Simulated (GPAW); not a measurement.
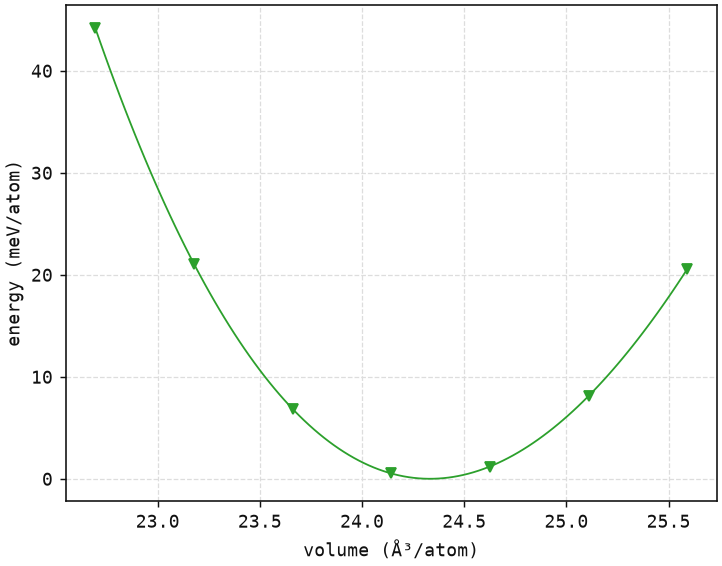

The plot gives the computed energy against volume for Te₂Pt, space group P-3m1 (No. 164).

Starting cell:
```
Pt Te
1.0
     4.01000    0.00000    0.00000
    -2.00500    3.47276    0.00000
     0.00000    0.00000    5.20100
Pt Te
1 2
Direct
  0.00000 0.00000 0.00000
  0.66667 0.33333 0.75000
  0.33333 0.66667 0.25000
```

Calculation (GPAW 26.7.0): PAW DFT in plane waves, on a grid or in atomic orbitals, no spin polarisation; energies at scaled volumes of the given cell, shape and fractions fixed, counted from the fit's minimum, third-order Birch-Murnaghan fit. Level: LDA.

```json
{"setting": "k mesh", "value": "6×6×4"}
{"setting": "occupations", "value": "Fermi–Dirac"}
{"setting": "smearing width", "value": "0.05 eV"}
{"setting": "potentials", "value": "GPAW PAW data sets (gpaw data 1.2.1)"}
{"setting": "wave cutoff", "value": "600 eV"}
{"setting": "program settings", "value": "basis pw"}
```

This calculation gives: equilibrium volume 24.33 Å³/atom and bulk modulus 112 GPa.

Now Te is replaced by S on all its sites, which gives PtS₂ in the same structure. The second calculation uses k mesh 7×7×4. How do these quantities change?

The equilibrium volume falls from 24.33 to 18.64 Å³/atom (−23 %) and the bulk modulus rises from 112 to 146 GPa (+30 %).

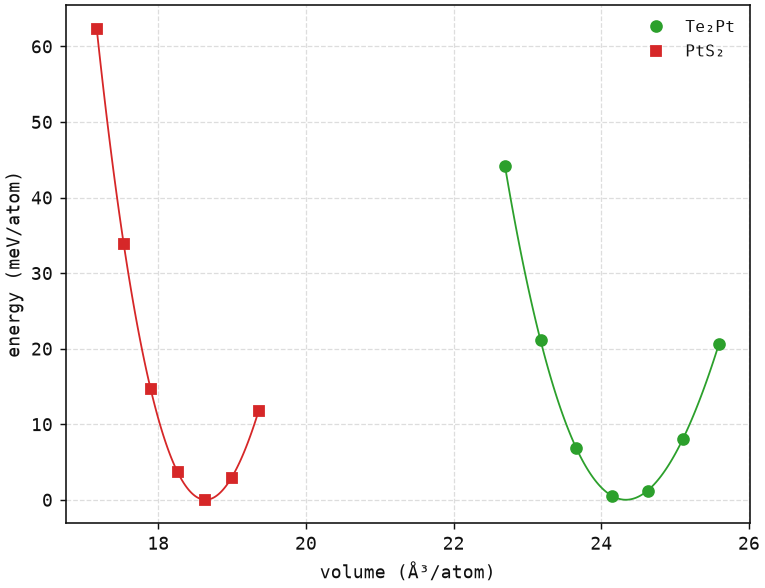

The two results together.

For both, limits of the calculation: spin-orbit coupling left out, heavy elements; the atomic fractions, and in a volume scan the shape, are frozen while scaling, which makes layered, chain and framework solids too stiff.

V0 and the bulk modulus come from third-order Birch–Murnaghan fits.

Time and hardware: of two timed runs behind this (LDA equation of state; inputs of 3 atoms), the shorter took 2.5 min of wall time and the longer 2.9 min, on one thread of Arm Neoverse V2. The hosts were shared, so the times are rough.
